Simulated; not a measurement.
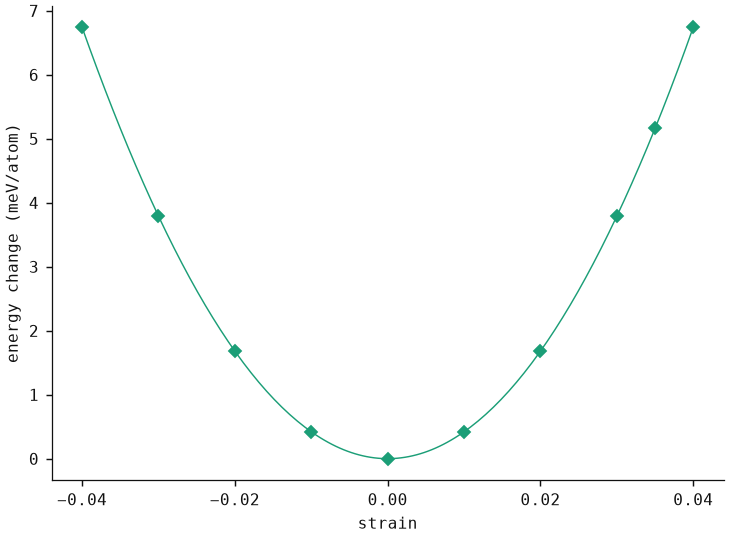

Plotted: energy change against strain.

How it was computed, with an electronic-structure code: homogeneous strain of a crystal along one Voigt pattern with engineering shear, fractional coordinates fixed, by plane-wave density functional theory with PAW datasets, free energies less that of the undisturbed cell, pressure positive in compression; scalar-relativistic. Level: LDA, no spin polarisation.

**For which of these solids was it computed?**
A. Rb, I4/mmm (No. 139), 95.4 Å³/atom, strain pattern [1, -1, 0, 0, 0, 0]
B. ZrS₂, P-3m1 (No. 164), 22.3 Å³/atom, strain pattern [0, 0, 0, 0, 0, 1]
C. Pd, Fm-3m (No. 225), 14.7 Å³/atom, strain pattern [0, 0, 1, 0, 0, 0]

B, ZrS₂: energy change from 0.00 meV/atom to 6.74 meV/atom. The others give: Pd, energy change from −12.18 meV/atom to 75.91 meV/atom; Rb, energy change from −6.34 meV/atom to 0.00 meV/atom.

For Pd, limits of the calculation: reference crystal is not relaxed.

For Rb, limits of the calculation: reference crystal is not relaxed.

For ZrS₂, limits of the calculation: odd k mesh can miss points on the zone edge; reference crystal is not relaxed.

Timing: 18 of the runs behind this (LDA single point) took 1.3 to 22 s of wall time each (median 14 s), on one thread (processor not recorded). Launch command: `dft run input.yaml --threads 1 --pin off --max-ram 1228MiB --backend cpu --events-out ev --progress --plain --runs-dir out`. The program was a development build.
